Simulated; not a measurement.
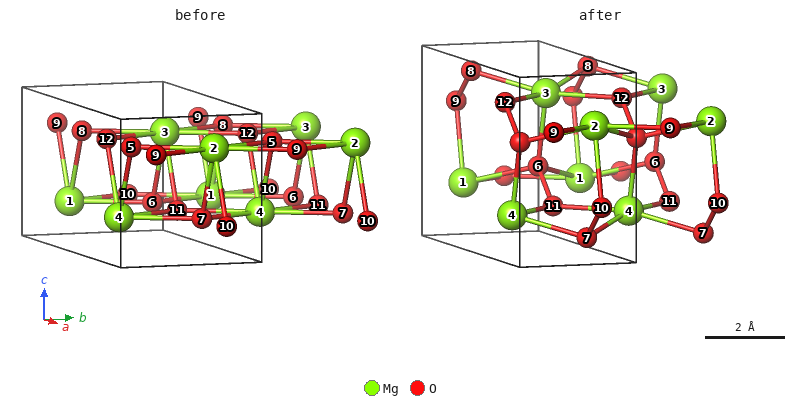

The structure of solid MgO2 (a generated structure, set up in Pnma) before (left) and after (right) a relaxation, at one scale.

Style: ball-and-stick. Shown: the cell of the calculation, repeated 1 × 2 × 1 with one cell outlined, slightly off an axis.

Case: Al → Mg on all its sites, cell and atoms relaxed.

The calculation used DFT PBEsol, scalar-relativistic, plane waves, PAW.

Input
```yaml
crystal:
  lattice:
    - [7.7285306407, 0.0, 0.0]
    - [0.0, 3.8116305552, 0.0]
    - [0.0, 0.0, 3.8186475552]
  atoms:
    - { symbol: Mg, position: [0.1249876547, 0.25, 1.2503406709] }
    - { symbol: Mg, position: [0.8750123453, 0.75, -0.2503406709] }
    - { symbol: Mg, position: [0.3750123453, 0.75, 0.7503406709] }
    - { symbol: Mg, position: [0.6249876547, 0.25, 0.2496593291] }
    - { symbol: O, position: [0.7498161603, 0.25, -0.2505519276] }
    - { symbol: O, position: [0.2501838397, 0.75, 1.2505519276] }
    - { symbol: O, position: [0.7501838397, 0.75, 0.2494480724] }
    - { symbol: O, position: [0.2498161603, 0.25, 0.7505519276] }
    - { symbol: O, position: [1.0001818913, 0.25, 0.7500425473] }
    - { symbol: O, position: [-0.0001818913, 0.75, 0.2499574527] }
    - { symbol: O, position: [0.4998181087, 0.75, 0.2500425473] }
    - { symbol: O, position: [0.5001818913, 0.25, 0.7499574527] }
basis:
  ecutwfc: 420
kpoints:
  mp_grid: { grid: [6, 10, 10] }
hamiltonian:
  xc: pbesol
scf:
  occupations: { method: gaussian, width: 0.1 }
output:
  forces: true
  stress: true
  eigenvalues: true
relax:
  adjacent_minimum: "off"
  f_tol: 0.01
  max_steps: 60
  cell: { stress_tol: 0.1 }
```

Launched with:
```bash
dft run input.yaml --threads 2 --pin off --max-ram 5120MiB --backend cpu --events-out ev --progress --plain --runs-dir out
```

> Summarise the run.

The energy falls by 3.847 eV per cell of the calculation in 31 accepted moves (34 points after the start). Largest force component: 0.013 eV/Å at the start, 0.00082 eV/Å at the end. Pressure: −0.21 GPa at the start and 0.00 GPa at the end. The SCF was repeated 3 times at an unchanged geometry on a basis and grid sized afresh for the cell, which shifted the energy by 0.516 eV per cell of the calculation at most. The largest moves relative to the cell, 0.78 Å, are those of O5, O6, O7 and O8. O8 goes along [−1 0 3]. Largest moves by element: O 0.78 Å, Mg 0.22 Å. Cell: a 7.729 → 7.622 Å (−1.4 %), b 3.812 → 3.151 Å (−17.3 %), c 3.819 → 4.885 Å (+27.9 %). Volume +4.3 %. Near-neighbour distances that change, for instance: Mg1–O8 2.140 → 3.004 Å, Mg1–O9 2.140 → 2.897 Å, O5–O12 1.929 → 1.475 Å, Mg1–O8 (another image) 2.138 → 2.039 Å. Near contacts open, among them: Mg1–O8 (2.14 → 3.00 Å), Mg1–O9 (2.14 → 2.90 Å), Mg2–O10 (2.14 → 2.90 Å), Mg2–O7 (2.14 → 3.00 Å). Bond angles that change, for instance: O5–Mg2–O5 126.2° → 98.1°, Mg4–O7–Mg4 126.2° → 98.1°, O5–Mg2–O10 101.8° → 86.0°. The space group (tolerance 0.01 Å) goes from I4/mmm (No. 139) to Pnma (No. 62).

Cost: the PBEsol cell relaxation behind this (12 atoms in its input) took 17 min of wall time on 2 threads of Arm Neoverse V1, with a peak memory of 0.85 GiB. The host was shared with other jobs. The program was a development build.
